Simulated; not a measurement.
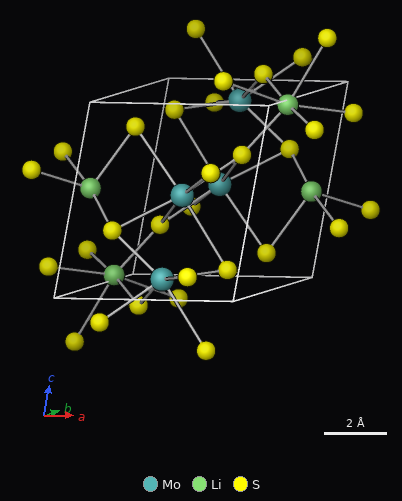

Starting frame of a dynamics run of a 16-atom cell of LiMoS2 (set up in P-1). A ball-and-stick model of the reduced simulation cell, seen slightly off an axis. Bonds to atoms that aren't drawn are left out. Lengths and directions refer to the drawn axes.

These are results of an electronic-structure code, DFT, PAW plane waves, PBE, not measurements.

The input:
```yaml
crystal:
  lattice:
    - [3.787749, 5.561652, 0.0]
    - [-3.218793, 5.561652, 0.0]
    - [0.102074, 0.23661, 6.2838]
  atoms:
    - { symbol: Mo, position: [0.506, 0.2282, 0.5138] }
    - { symbol: Mo, position: [0.494, 0.7718, 0.4862] }
    - { symbol: Li, position: [0.03, 0.7181, 0.013] }
    - { symbol: Li, position: [0.97, 0.2819, 0.987] }
    - { symbol: Mo, position: [0.9187, 0.8064, 0.4977] }
    - { symbol: Mo, position: [0.0813, 0.1936, 0.5023] }
    - { symbol: S, position: [0.1033, 0.4336, 0.7569] }
    - { symbol: S, position: [0.8967, 0.5664, 0.2431] }
    - { symbol: S, position: [0.6638, 0.899, 0.7863] }
    - { symbol: S, position: [0.3362, 0.101, 0.2137] }
    - { symbol: S, position: [0.1349, 0.8809, 0.771] }
    - { symbol: S, position: [0.8651, 0.1191, 0.229] }
    - { symbol: S, position: [0.6979, 0.3757, 0.7441] }
    - { symbol: S, position: [0.3021, 0.6243, 0.2559] }
    - { symbol: Li, position: [0.537, 0.1986, 0.009] }
    - { symbol: Li, position: [0.463, 0.8014, 0.991] }
kpoints:
  mp_grid: { grid: [3, 3, 3] }
magnetization:
  spin_polarized: false
scf:
  occupations: { method: cold, width: 0.15 }
hamiltonian:
  pseudopotentials: { kind: paw }
  xc: pbe
basis:
  ecutwfc: 420
md:
  timestep: 2.0
  n_steps: 30
  ensemble: nve
  temperature: 600.0
  initial_velocities: maxwell_boltzmann
  seed: 297132
```

Run as
```bash
dft run input.yaml --threads 2 --pin off --max-ram 2560MiB --backend cpu --events-out ev --progress --plain --runs-dir out
```

Q: Predict how the run goes.

A: Over the second half the temperature averages 1719 K (spread ±520 K). It is well above the start because potential energy is released as heat. The potential energy still changes at the end, so equilibrium isn't shown. The potential energy in the second half lies on average 136 meV per atom below the first frame. In the second half of the run the atoms are, in the root-mean-square, this far from where they began (common drift taken out): Li 0.63 Å, S 0.54 Å, Mo 0.20 Å. The run lasts only 60 fs, too short to tell vibration from diffusion.

Along the run (each row but the first and the last is the mean over the interval that it begins):

```csv
time (fs),potential energy (meV/atom),T (K)
0.0,0.0,600
6.0,-60.9,1101
12.0,-139.2,1743
18.0,-213.2,2352
24.0,-255.6,2699
30.0,-242.3,2590
36.0,-176.7,2050
42.0,-101.5,1433
48.0,-69.5,1170
54.0,-94.6,1377
60.0,-127.5,1647
```

The paths of the atoms:

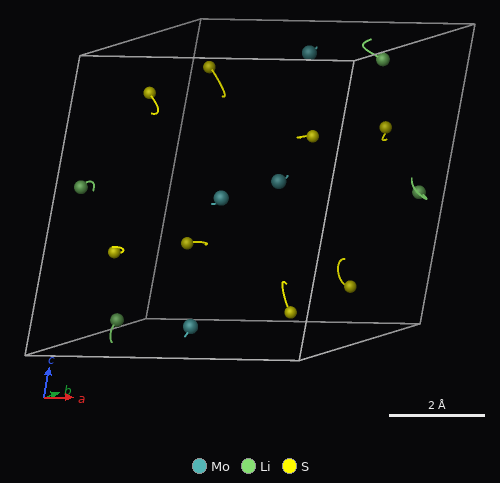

Time and hardware: the run behind this (16 atoms in its input) took 6.5 min of wall time on 2 threads of Arm Neoverse V1, with a peak memory of 0.75 GiB. The host was shared, and the program was a development build.
